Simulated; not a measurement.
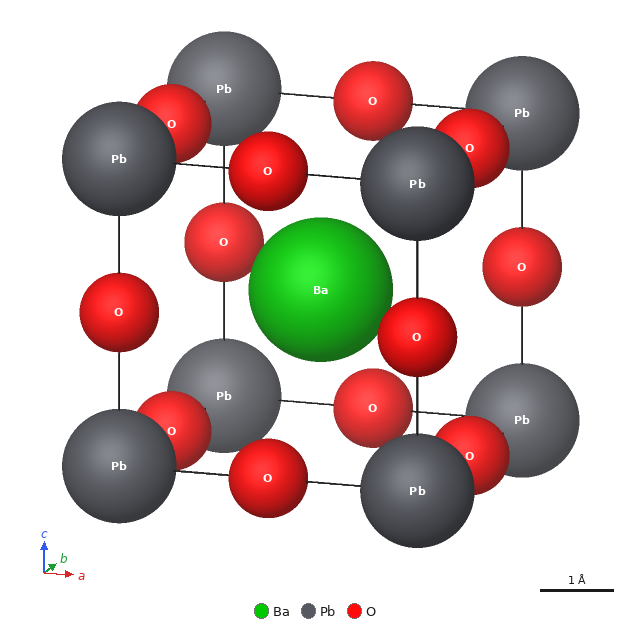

View slightly off an axis, drawn as a spheres-only model. One conventional unit cell is framed, with atoms on its boundary repeated. Cell: a = 4.35 Å, b = 4.35 Å, c = 4.35 Å, α = 90.00°, β = 90.00°, γ = 90.00°.

It goes back to a structure listed in the Materials Project. Earlier steps of the study may have refined or changed the cell and positions. The program was used for an electronic-structure calculation on it.

Q: What is this?

A: The solid is BaPbO₃. The structure has Pm-3m (No. 221) symmetry and a primitive cubic lattice. Type of structure: cubic perovskite. Atoms per cell: 5 (1 Ba, 1 Pb, 3 O). The coordination shell of Ba holds twelve O in a cuboctahedral arrangement at about 3.1 Å. About every Pb there are six O in an octahedral arrangement at about 2.2 Å. O is linked to four Ba and two Pb in a distorted octahedral arrangement (about 3.1 Å to Ba, 2.2 Å to Pb).

Computed with an electronic-structure code, DFT PBE, scalar-relativistic, plane waves, PAW. Settings: a kinetic-energy cutoff of 420 eV, k-grid 8×8×8, Gaussian smearing of 0.1 eV, no spin polarisation.

Q: Does it come out as a metal, or with a gap?

A: No gap: in this calculation bands cross the Fermi level.

Q: Give the Bader charge of each element.

A: Ba +1.57 e; Pb +2.00 e; O -1.19 e.

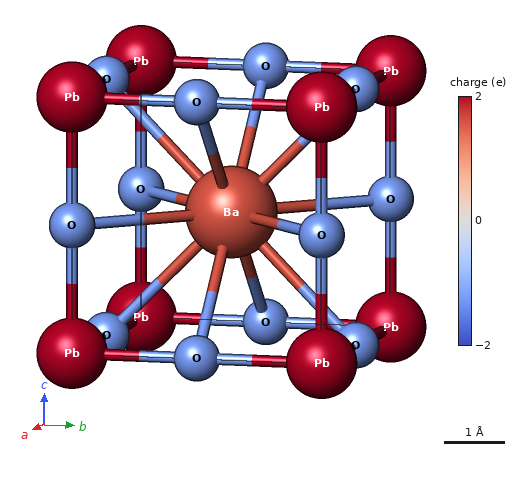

The atoms coloured by those charges. The run's cell of 5 atoms is drawn.

Q: Has the structure come to rest?

A: Yes. All forces vanish to within 0.01 eV/Å. The pressure is 0.0 GPa, close to zero.

Run time: the PBE single point behind this (5 atoms in its input) needed 46 s of wall time on one thread of AMD EPYC 7B13 (Zen 3). The command was `dft run input.yaml --threads 1 --pin off --max-ram 2560MiB --backend cpu --events-out ev --progress --plain --runs-dir out`. The host was shared with other jobs. The program was a development build.
